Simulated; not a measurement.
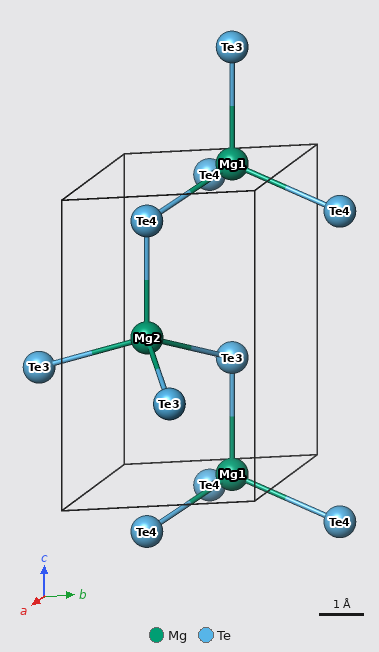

The starting point is a crystal of MgTe (set up in P6_3mc). The picture is a ball-and-stick view of the cell of the calculation, seen slightly off an axis.

Method: DFT r2SCAN, scalar-relativistic, plane waves, PAW. Settings: plane-wave cutoff 500 eV; k-point mesh 6 × 6 × 4; occupations gaussian; smearing width 0.02 eV; no spin polarisation.

The variant: Every tellurium atom is replaced by selenium, which gives MgSe. Cell and atoms are relaxed again (to zero pressure within 0.1 GPa, forces under 0.01 eV/Å).

**What is the effect?**

The volume per atom goes from 33.81 to 26.30 Å³. The drawn cell changes as follows: a = b 4.577 → 4.226 Å (−7.7 %), c 7.454 → 6.802 Å (−8.7 %); the volume changes by −22.2 %. The space group stays P6_3mc (No. 186). The gap on the k-mesh: 3.16 eV before, 3.34 eV after.

The changed structure in the same view:

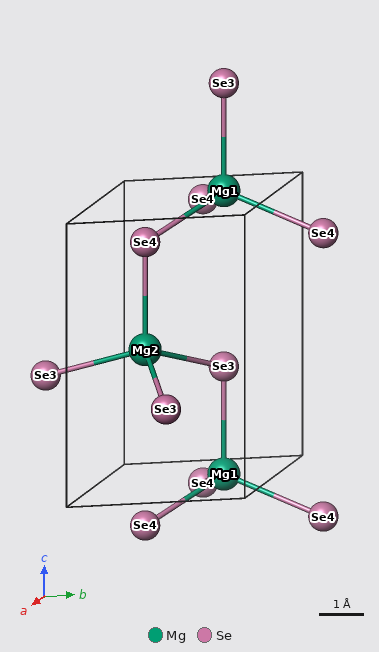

Timing: of two of the runs behind this (r2SCAN cell relaxation; inputs of 4 atoms), the shorter took 15 s of wall time and the longer 41 s, on one thread of Intel Xeon 6975P-C (Granite Rapids). The hosts were shared with other jobs. The program was a development build.
